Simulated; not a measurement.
```
CELL_PARAMETERS angstrom
6.39247 0.00000 0.00000
0.00000 6.39247 0.00000
0.00000 0.00000 6.39247
ATOMIC_POSITIONS crystal
Mo 0.50000 0.50000 0.00000
Mo 0.00000 0.50000 0.50000
Mo 0.00000 0.00000 0.00000
Mo 0.50000 0.00000 0.50000
Ta 0.25000 0.75000 0.25000
Ta 0.75000 0.75000 0.75000
Ta 0.75000 0.25000 0.25000
Ta 0.25000 0.25000 0.75000
Ta 0.00000 0.50000 0.00000
Ta 0.50000 0.50000 0.50000
Ta 0.50000 0.00000 0.00000
Ta 0.00000 0.00000 0.50000
Mo 0.75000 0.75000 0.25000
Mo 0.25000 0.75000 0.75000
Mo 0.25000 0.25000 0.25000
Mo 0.75000 0.25000 0.75000
```

Space group Fd-3m; a cell that goes back to a database of computed crystals (as listed there, or changed since), not necessarily the ambient phase; computed without spin polarisation.

Theory: DFT PBEsol, scalar-relativistic, plane waves, PAW.

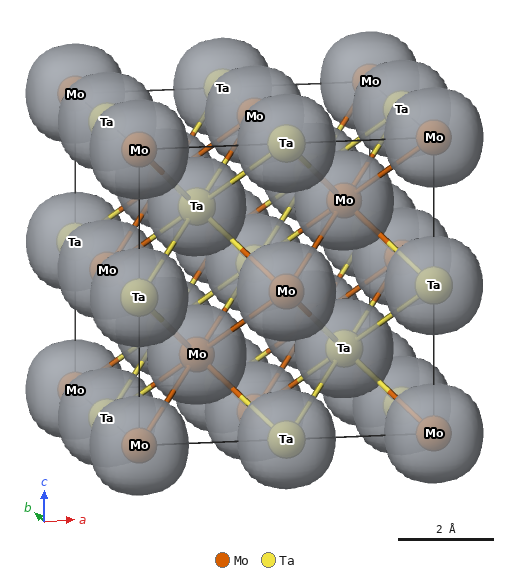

TaMo. Isosurface of the valence pseudo-density at 0.5 e/Å³ (grey), seen at an oblique angle. Sticks mark near contacts.

Core electrons are frozen (PAW), and the valence fields are smoothed inside the atomic spheres.

### Which contacts does the surface bridge?

At this value the density breaks into separate islands; it holds about 75 % of the electrons treated as valence (semicore included). It bridges none of the near contacts. It is pinched off along the sampled Mo–Mo (2.77 Å), Ta–Mo (2.77 Å) and Ta–Ta (2.77 Å) contacts. On the grid the lowest density along these lines, outside the cores, is 0.36 e/Å³ (Mo–Mo, 2.77 Å), 0.36 e/Å³ (Ta–Mo, 2.77 Å) and 0.34 e/Å³ (Ta–Ta, 2.77 Å).

### Does the calculation make it a metal, or give it a gap?

It is metallic or semimetallic at this level of theory: no gap opens.

The PBEsol cell relaxation behind this (4 atoms in its input) took 67 s (wall time) on one thread of Intel Xeon at 2.5 GHz (Skylake/Cascade Lake), with a peak memory of 0.47 GiB. The command was `dft run input.yaml --threads 1 --pin off --max-ram 2560MiB --backend cpu --events-out ev --progress --plain --runs-dir out`. The host was shared, and the program was a development build.
